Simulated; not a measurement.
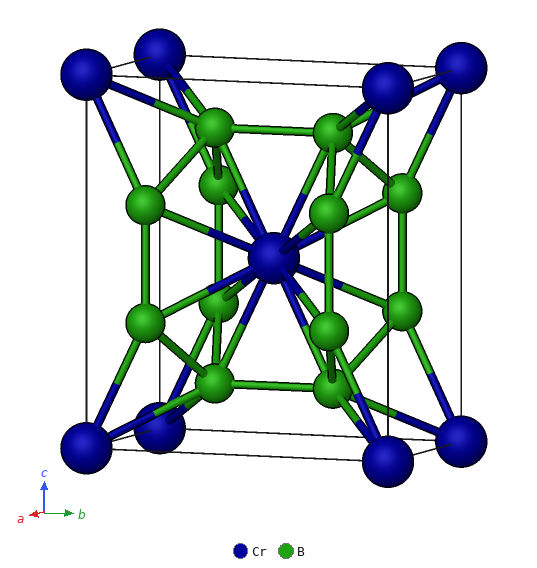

An orthographic ball-and-stick view of the structure, slightly off an axis. The parallelepiped is the conventional unit cell. Cell: a = 2.85 Å, b = 4.75 Å, c = 5.48 Å, α = 90.00°, β = 90.00°, γ = 90.00°.

Origin of the cell: a measured structure from the Crystallography Open Database. Earlier steps of the study may have refined or changed the cell and positions. It went into a calculation with the program.

> Caption:

It has the composition CrB4. Space group: Immm (No. 71). Lattice: body-centred orthorhombic. In the cell are 2 Cr, 8 B, which makes 2 formula units. Around each Cr lie twelve B at about 2.1 to 2.2 Å. The neighbours of B are four B and three Cr (about 1.7 to 1.9 Å to B, 2.1 to 2.2 Å to Cr). Not all metal-metal contacts are counted. The bonds build a three-dimensional framework.

The calculation used DFT PBE, scalar-relativistic, plane waves, PAW, with a basis cut at 420 eV, k-points about 0.16 Å⁻¹ apart, Gaussian smearing of 0.1 eV, no spin polarisation (a spin-restricted run, not always the ground state).

> What is the band gap, if any?

A metal: bands cross the Fermi level.

> What are the atomic charges by Bader's partition?

Cr +0.93 e; B -0.23 e.

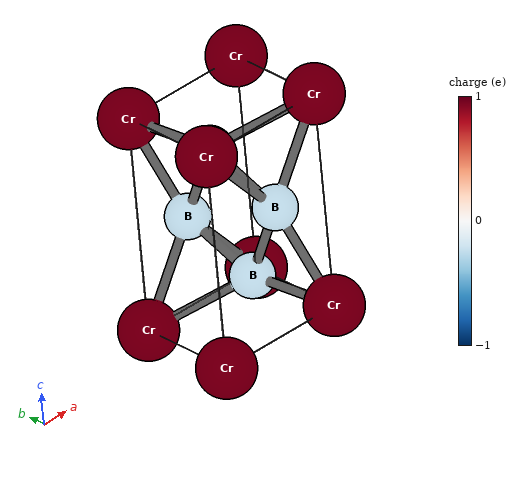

The atoms coloured by those charges. The run's cell of 5 atoms is drawn in a reduced setting, so axes and origin can differ from the first picture.

> Are forces and stress small enough to call this relaxed?

Yes. All forces vanish to within 0.01 eV/Å. The pressure is 0.0 GPa, close to zero.

The PBE single point behind this (5 atoms in its input) took 61 s on one thread of AMD EPYC 9R45 (Zen 5), with a peak memory of 0.96 GiB. Launch command: `dft run input.yaml --threads 1 --pin off --max-ram 2560MiB --backend cpu --events-out ev --progress --plain --runs-dir out`. The host was shared, and the program was a development build.
